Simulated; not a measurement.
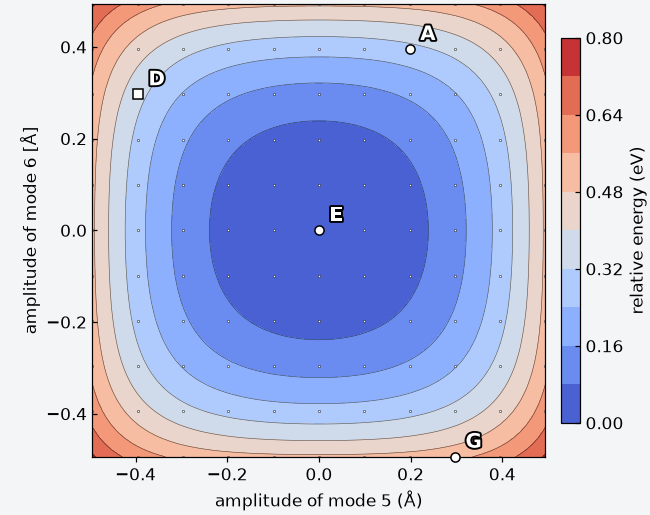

KI (Fm-3m, No. 225; 2 atoms in the cell). The energy is mapped over two normal modes frozen in (zone-centre modes of the 2-atom cell of this scan). Coordinates scanned: (1) amplitude of mode 5 (114 cm⁻¹), largest displacement; (2) amplitude of mode 6 (114 cm⁻¹), largest displacement. Nothing is relaxed (the cell and all other modes fixed). The grid has 11 × 11 points; 21 points were computed and 100 follow by symmetry. Points are written as (first, second). Energies: eV per cell, counted from the lowest grid point. Computed with DFT LDA, scalar-relativistic, plane waves, PAW. Settings: cutoff 420 eV, k-mesh 6×6×6, gaussian smearing 0.05 eV, no spin polarisation.

In the figure: filled contours, dots at the grid points, lettered points. Between grid points the surface is interpolated.

### Is E the lowest point of the computed grid?

Yes. E, at (0.000 Å, 0.000 Å), has the lowest energy of the grid.

### What kind of point is each of A, D, E: minimum, saddle, maximum or slope?

A: on a slope; D: on a slope; E: minimum. (In these two coordinates alone; a stationary point may lie a little off the grid point.)

### Rank the lettered points by energy, lowest first.

E (0.000 eV), A (0.299 eV), D (0.349 eV), G (0.539 eV).

Run time: the run behind this (2 atoms in its input) took 4.3 min of wall time on one thread of Arm Neoverse N1. The command was `dft run input.yaml --threads 1 --pin off --max-ram 2048MiB --backend cpu --events-out ev --progress --plain --runs-dir out`. The host was shared with other jobs. The program was a development build.
